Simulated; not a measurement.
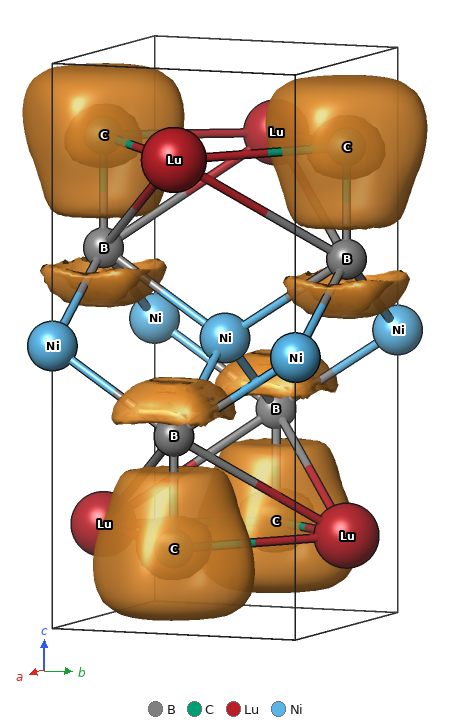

LuNiBC. Isosurface of the electron localisation function at 0.65 (orange), seen slightly off an axis. Only the valence region is drawn (cores and ρ < 0.01 e/Å³ removed). Sticks mark near contacts.

Space group P4/nmm; a cell that goes back to a database of computed crystals (as listed there, or changed since), not necessarily the ambient phase; computed without spin polarisation.

Theory: DFT r2SCAN, scalar-relativistic, plane waves, PAW.

Core electrons are frozen (PAW), and the valence fields are smoothed inside the atomic spheres.

```yaml
crystal:
  lattice:
    - [3.47810, 0.00000, 0.00000]
    - [0.00000, 3.47810, 0.00000]
    - [0.00000, 0.00000, 7.50378]
  atoms:
    - { symbol: B, position: [0.50000, 0.00000, 0.64960] }
    - { symbol: B, position: [0.00000, 0.50000, 0.35040] }
    - { symbol: C, position: [0.00000, 0.50000, 0.15132] }
    - { symbol: C, position: [0.50000, 0.00000, 0.84868] }
    - { symbol: Lu, position: [0.00000, 0.50000, 0.83950] }
    - { symbol: Lu, position: [0.50000, 0.00000, 0.16050] }
    - { symbol: Ni, position: [0.00000, 0.00000, 0.50000] }
    - { symbol: Ni, position: [0.50000, 0.50000, 0.50000] }
```

### Identify the bonds, lone pairs and shells in this picture.

At this value the surface marks out two regions on C in which the atom's valence shell and bonds are merged and two regions wrapped around B (the valence shell of each), counted in one cell of 8 atoms. Any copies at cell faces, edges or corners count once.

Values along some short contacts:
B–C (1.49 Å): the ELF peaks at about 0.85 between the atoms. Ni–B (2.07 Å): the ELF peaks at about 0.70 in the valence shell of B, 0.7 Å from its nucleus, and is about 0.35 at the midpoint.

Timing: the r2SCAN cell relaxation behind this (8 atoms in its input) took 56 s of wall time on 8 threads of Arm Neoverse V2, with a peak memory of 1.1 GiB. Command: `dft run input.yaml --threads 8 --pin off --max-ram 14336MiB --backend cpu --events-out ev --progress --plain --runs-dir out`. The host was shared, so the time is rough. The program was a development build.
